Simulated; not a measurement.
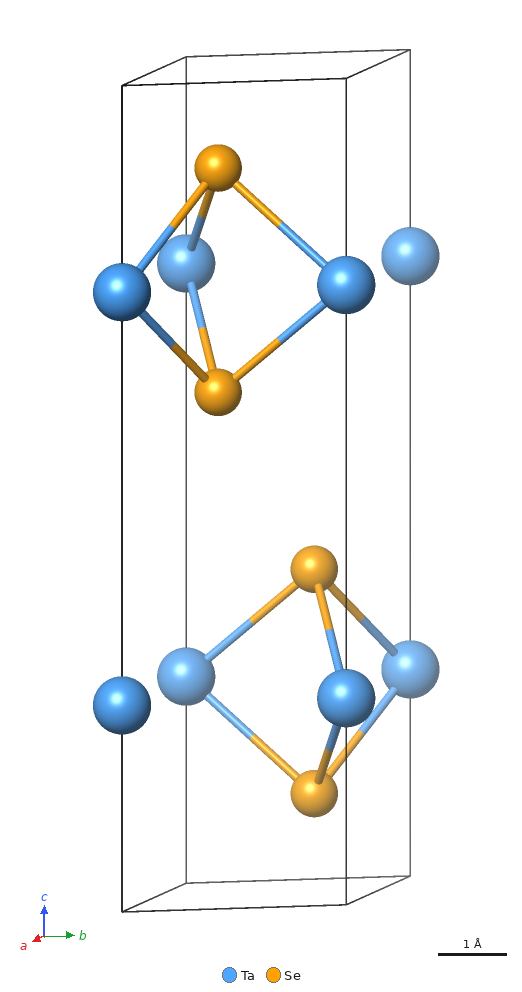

This ball-and-stick model is shown slightly off an axis. The lines enclose the simulation cell; boundary atoms appear with their images.

This input was run:
```yaml
crystal:
  lattice:
    - [3.4253136859, 0.0, 0.0]
    - [-1.7126568429, 2.9664086679, 0.0]
    - [0.0, 0.0, 12.3634400954]
  atoms:
    - { symbol: Ta, position: [0.0, 0.0, 0.25] }
    - { symbol: Ta, position: [0.0, 0.0, 0.75] }
    - { symbol: Se, position: [0.3333333333, 0.6666666667, 0.1142583345] }
    - { symbol: Se, position: [0.6666666667, 0.3333333333, 0.6142583345] }
    - { symbol: Se, position: [0.3333333333, 0.6666666667, 0.3857416655] }
    - { symbol: Se, position: [0.6666666667, 0.3333333333, 0.8857416655] }
basis:
  ecutwfc: 420
kpoints:
  mp_grid: { grid: [12, 12, 4] }
  band_path:
    path:
      - [[0.0, 0.0, 0.0], [0.5, 0.0, 0.0], [0.33333333, 0.33333333, 0.0], [0.0, 0.0, 0.0], [0.0, 0.0, 0.5], [0.5, 0.0, 0.5], [0.33333333, 0.33333333, 0.5], [0.0, 0.0, 0.5]]
      - [[0.5, 0.0, 0.5], [0.5, 0.0, 0.0]]
      - [[0.33333333, 0.33333333, 0.5], [0.33333333, 0.33333333, 0.0]]
    npoints: 14
hamiltonian:
  xc: pbe
  dispersion: d3bj
scf:
  occupations: { method: gaussian, width: 0.1 }
  n_extra_bands: 15
output:
  forces: true
  stress: true
  eigenvalues: true
  populations: true
  dos: { projected: true, de: 0.02, nscf_kmesh: { grid: [18, 18, 6] } }
  bader: true
  write_density: true
  write_potential: true
  elf: true
  volumetric_format: npy
```
Run as:
```sh
dft run input.yaml --threads 1 --pin off --max-ram 2560MiB --backend cpu --events-out ev --progress --plain --runs-dir out
```

Method used: DFT PBE+D3(BJ), scalar-relativistic, plane waves, PAW. It ran with plane waves to 420 eV, k-points on a 12×12×4 grid, Gaussian smearing of 0.1 eV, no spin polarisation.

How charged are the atoms, by the Bader scheme?

Ta +1.50 e; Se -0.75 e.

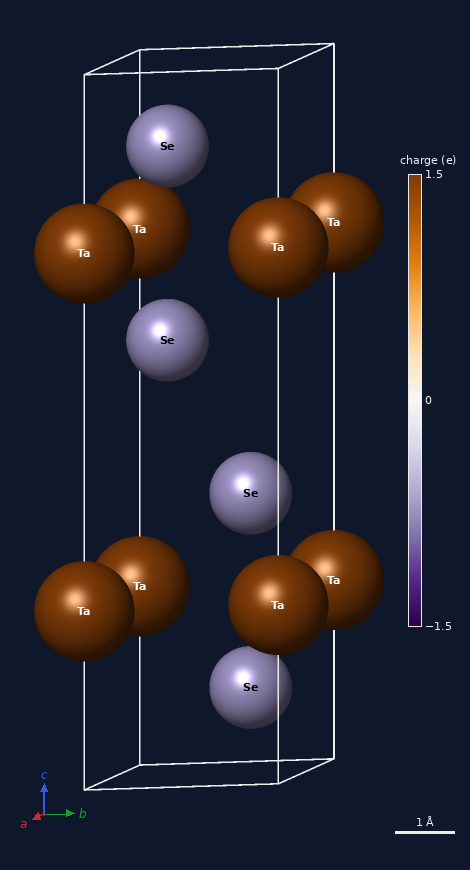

The atoms coloured by those charges.

The structure was taken from a structure as deposited in the Crystallography Open Database. Earlier steps of the study may have refined or changed the cell and positions. It went into a calculation with the program.

Cost: the PBE+D3(BJ) single point behind this (6 atoms in its input) needed 3.1 min of wall time on one thread of Intel Xeon Platinum 8259CL (Skylake/Cascade Lake). The host was shared, and the program was a development build.
